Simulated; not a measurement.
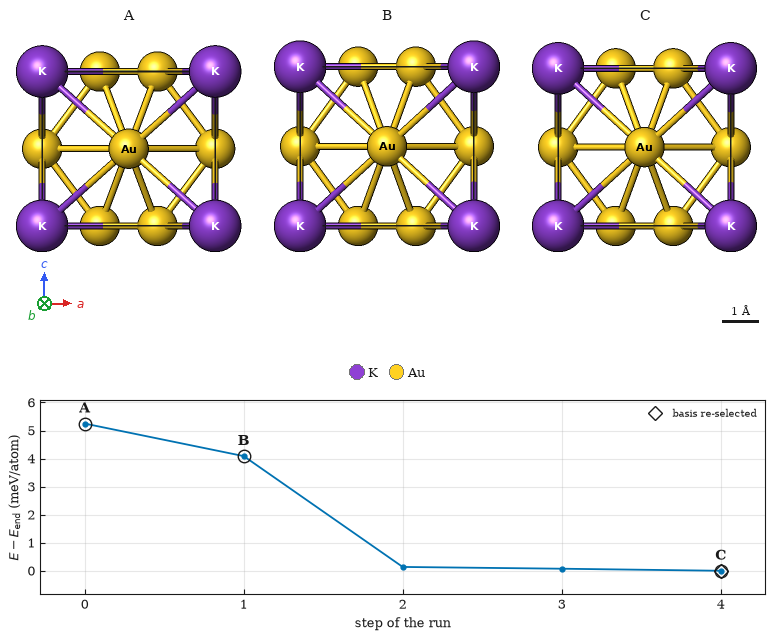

Frames of a relaxation of solid KAu$_{5}$ (a generated structure, set up in P6/mmm), marked on the history of the run. The picture is a ball-and-stick view of the cell of the calculation, seen along the b axis.

Case: Rb → K on all its sites, cell and atoms relaxed.

These are results of DFT PBEsol, scalar-relativistic, plane waves, PAW, not measurements. (plane-wave cutoff 420 eV; k-point mesh 6 × 6 × 8; occupations gaussian; smearing width 0.1 eV; no spin polarisation; cell and atoms relaxed; force threshold 0.01 eV/Å; at most 60 steps)

### Describe the path.

Over 3 accepted moves (4 points after the start) the energy falls by 5.2 meV per atom. All forces vanish by symmetry, so only the cell relaxes. Pressure: 2.40 GPa at the start and −0.01 GPa at the end. The SCF was repeated once at an unchanged geometry on a basis and grid sized afresh for the cell, which shifted the energy by 0.1 meV per atom at most. No atom moves by more than 0.005 Å relative to the cell. The volume changes by +1.6 %, with a = b 5.679 → 5.667 Å (−0.2 %), c 4.391 → 4.480 Å (+2.0 %). Near-neighbour distances that change, for instance: Au–Au 2.740 → 2.774 Å, Au–K 3.589 → 3.612 Å, Au–K 3.279 → 3.272 Å, Au–Au 2.839 → 2.833 Å. The space group stays P6/mmm (No. 191). The run took 84 s on 1 thread of Arm Neoverse V1, with other jobs on the host, peak memory 0.49 GiB. From step 0 to 1: volume +4.0 %, energy −1.2 meV per atom. From step 1 to 4: volume −2.3 %, energy −4.1 meV per atom.
